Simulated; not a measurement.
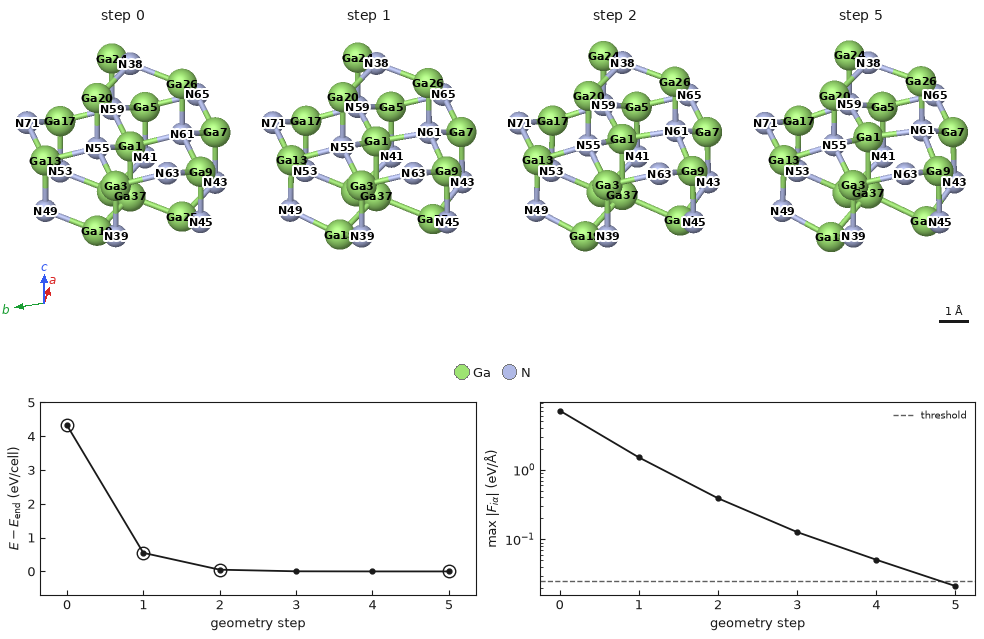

Frames of a relaxation of a defect cell of composition Ga37N35 (coarse preliminary run), marked on the history of the run. A ball-and-stick model of the atoms within 4.2 Å of the atom that moves most (axes of the cell of the calculation (origin shifted)), seen from a free direction.

Case: Ga on a N site (b), charge +0, atoms relaxed at the host's cell.

Level of theory: DFT PBE, scalar-relativistic, plane waves, PAW. Set-up: plane-wave cutoff 420 eV; k-point mesh 1 × 1 × 1; occupations gaussian; smearing width 0.01 eV; no spin polarisation; atoms relaxed in a fixed cell; force threshold 0.025 eV/Å; at most 45 steps.

What happens along the run?

Answer. The atom that moves furthest is a Ga atom (0.37 Å along +c). Largest moves by element: Ga 0.37 Å, N 0.17 Å. The lattice vectors keep their values. Among the contacts that change: Ga–Ga 1.967 → 2.287 Å, Ga–Ga 1.975 → 2.221 Å, Ga–N 1.975 → 1.928 Å, Ga–N 1.967 → 1.982 Å. Bond angles that change, for instance: Ga–N–Ga 109.2° → 101.4°, Ga–Ga–N 109.2° → 102.5°, N–Ga–N 109.8° → 115.4°. After 5 geometry steps the energy has fallen by 4.329 eV per cell of the calculation. Largest force component: 7.1 eV/Å at the start, 0.021 eV/Å at the end. Cost: 2.7 min on 4 threads of Arm Neoverse V2, on a shared host, peak memory 1.3 GiB. From step 0 to 1: Ga atoms move most (0.20 Å), energy −3.779 eV per cell of the calculation. From step 1 to 2: a Ga atom moves most (0.10 Å), energy −0.499 eV per cell of the calculation. From step 2 to 5: a Ga atom moves most (0.07 Å), energy −51.4 meV per cell of the calculation.

Limits of the set-up: the k-point mesh may be coarse for a cell with partly filled bands.
